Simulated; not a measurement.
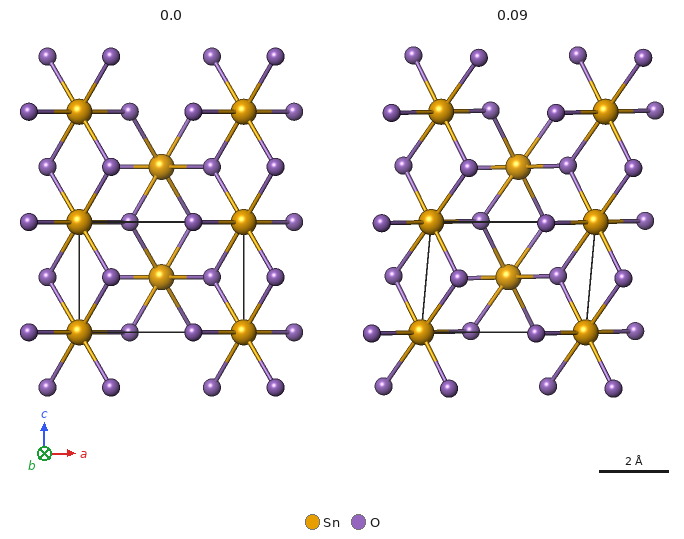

A crystal of SnO$_{2}$ (set up in P4_2/mnm), under shear of c along a (cell held, atoms relaxed), with energies (extrapolated to zero smearing) counted from the relaxed crystal, which is the row at zero. The picture shows the first and the last member. A ball-and-stick model of the cell of the calculation, repeated 1 × 1 × 2 with one cell outlined, seen along the b axis.

Computed with an electronic-structure code: DFT PBE, scalar-relativistic, plane waves, PAW. Set-up: plane-wave cutoff 420 eV; k-point mesh 6 × 6 × 8; occupations gaussian; smearing width 0.02 eV; no spin polarisation; atoms relaxed in a fixed cell; force threshold 0.008 eV/Å.

```json
{"strain": "0.0", "energy (meV/atom)": "0.00", "a (Å)": "4.827", "c (Å)": "3.238"}
{"strain": "0.015", "energy (meV/atom)": "?", "a (Å)": "?", "c (Å)": "?"}
{"strain": "0.03", "energy (meV/atom)": "2.99", "a (Å)": "4.827", "c (Å)": "3.240"}
{"strain": "0.045", "energy (meV/atom)": "6.71", "a (Å)": "4.827", "c (Å)": "3.241"}
{"strain": "0.06", "energy (meV/atom)": "11.90", "a (Å)": "4.827", "c (Å)": "3.244"}
{"strain": "0.09", "energy (meV/atom)": "26.62", "a (Å)": "4.827", "c (Å)": "3.251"}
```

Q: Fill in the missing row.

A: A parabola through three neighbouring rows (0.0, 0.03, 0.045) gives, with Lagrange weights, (0.3333)(0.00) + (1.0000)(2.99) + (−0.3333)(6.71) = 0.75 meV/atom. The calculation gives 0.74 meV/atom (a = 4.827 Å, c = 3.239 Å). The estimate is 0.01 meV/atom too high. From the first member to the last: O–Sn 2.089 → 2.135 Å, O–Sn 2.089 → 2.055 Å.

The whole series:

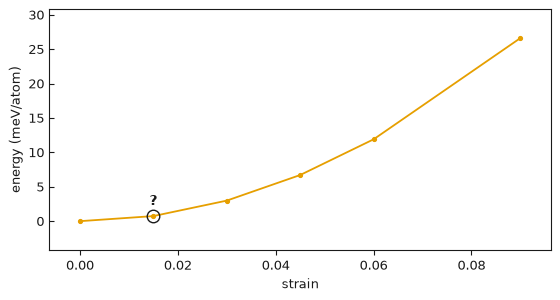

Whether another phase lies lower wasn't checked.

Wall time of the runs with 6 atoms in the input, where recorded: PBE single point, 4.2 s on one thread of AMD EPYC 7R13 (Zen 3); PBE relaxation (5 runs), 11 to 19 s each on one thread of AMD EPYC 9R45 (Zen 5). Launch command: `dft run input.yaml --threads 1 --pin off --max-ram 2560MiB --backend cpu --events-out ev --progress --plain --runs-dir out`. The times give a sense of scale, and aren't a controlled comparison. The hosts were shared with other jobs. The program was a development build.
